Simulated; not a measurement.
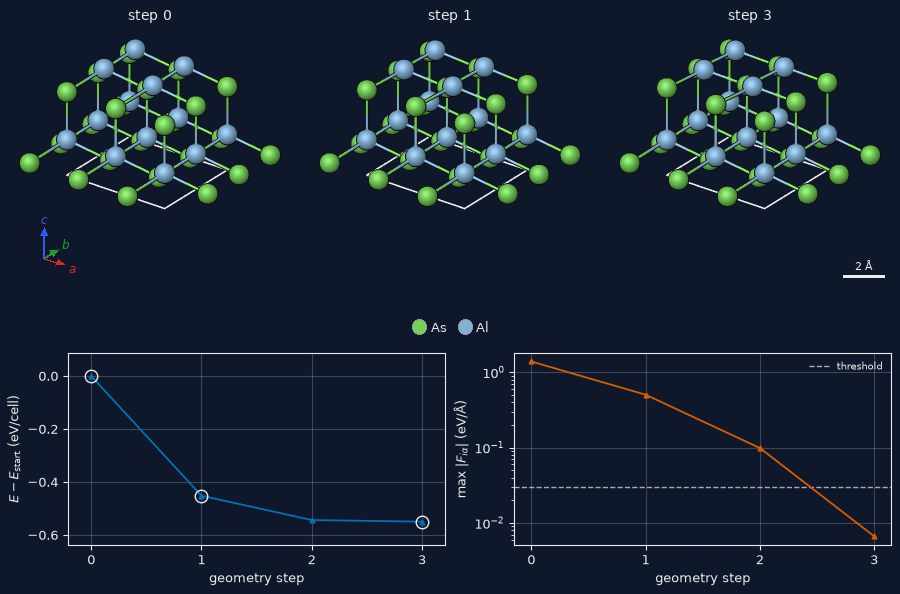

Frames of a constrained relaxation of a slab of composition AlAs (cut from the F-43m phase), marked on the history of the run. The picture is a ball-and-stick view of the cell of the calculation, outlined in the plane, without the vacuum (origin shifted), seen slightly off an axis.

Case: clean slab, lower planes held. The slab is the (1 1 1) face of AlAs. 8 atoms are held fixed.

Level of theory: DFT PBE+D3(BJ), scalar-relativistic, plane waves, PAW.

Input file:
```yaml
crystal:
  lattice:
    - [8.0103882437, 0.0, 0.0]
    - [-4.0051941218, 6.9371997132, 0.0]
    - [0.0, 0.0, 20.087784133]
  atoms:
    - { symbol: As, position: [0.5, 0.0, 0.3982519897] }
    - { symbol: As, position: [0.5, 0.5, 0.3982519897] }
    - { symbol: As, position: [0.0, 0.0, 0.3982519897] }
    - { symbol: As, position: [0.0, 0.5, 0.3982519897] }
    - { symbol: Al, position: [0.1666666667, 0.8333333333, 0.4389511938] }
    - { symbol: Al, position: [0.1666666667, 0.3333333333, 0.4389511938] }
    - { symbol: Al, position: [0.6666666667, 0.8333333333, 0.4389511938] }
    - { symbol: Al, position: [0.6666666667, 0.3333333333, 0.4389511938] }
    - { symbol: As, position: [0.6666666667, 0.8333333333, 0.5610488062] }
    - { symbol: As, position: [0.6666666667, 0.3333333333, 0.5610488062] }
    - { symbol: As, position: [0.1666666667, 0.8333333333, 0.5610488062] }
    - { symbol: As, position: [0.1666666667, 0.3333333333, 0.5610488062] }
    - { symbol: Al, position: [0.3333333333, 0.6666666667, 0.6017480103] }
    - { symbol: Al, position: [0.3333333333, 0.1666666667, 0.6017480103] }
    - { symbol: Al, position: [0.8333333333, 0.6666666667, 0.6017480103] }
    - { symbol: Al, position: [0.8333333333, 0.1666666667, 0.6017480103] }
basis:
  ecutwfc: 420
kpoints:
  mp_grid: { grid: [2, 2, 1] }
hamiltonian:
  xc: pbe
  dispersion: d3bj
scf:
  occupations: { method: gaussian, width: 0.05 }
output:
  forces: true
  eigenvalues: true
  write_density: true
  write_potential: true
  elf: true
  volumetric_format: npy
relax:
  adjacent_minimum: "off"
  f_tol: 0.03
  max_steps: 70
  constraints: [{ sites: [0, 1, 2, 3, 4, 5, 6, 7] }]
efield:
  axis: 3
  dipole_correction: true
  ramp_width: 0.04
```

Run as
```bash
dft run input.yaml --threads 4 --pin off --max-ram 10240MiB --backend cpu --events-out ev --progress --plain --runs-dir out
```

Question: Describe the path.

Answer: The largest moves, 0.20 Å, are those of As9, As10, As11 and As12. As9 goes along the normal (+c). Largest moves by element: As 0.20 Å, Al 0.05 Å. The cell doesn't change. Among the contacts that change: Al5–As11 2.453 → 2.656 Å, As10–Al14 2.453 → 2.380 Å. Among the angles between lasting bonds that change: Al8–As10–Al14 109.5° → 103.7°, Al14–As10–Al15 109.5° → 114.6°, As9–Al13–As11 109.5° → 114.6°. Over 3 geometry steps the energy falls by 0.550 eV per cell of the calculation. Largest force component left free by the constraints: 1.4 eV/Å at the start, 0.0067 eV/Å at the end. From step 0 to 1: As atoms move most (0.10 Å), energy −0.452 eV per cell of the calculation. From step 1 to 3: As atoms move most (0.10 Å), energy −97.9 meV per cell of the calculation.

| step | E − E(0), meV/atom | largest force component, eV/Å |
| --- | --- | --- |
| 0 | 0.00 | 1.3926 |
| 1 | -28.23 | 0.5047 |
| 2 | -33.96 | 0.0989 |
| 3 | -34.35 | 0.0067 |

A run of the PBE+D3(BJ) relaxation behind this (16 atoms in its input) took 18 s of wall time on 4 threads of Arm Neoverse V1, with a peak memory of 1.4 GiB. The host was shared, so the time is rough. The program was a development build.
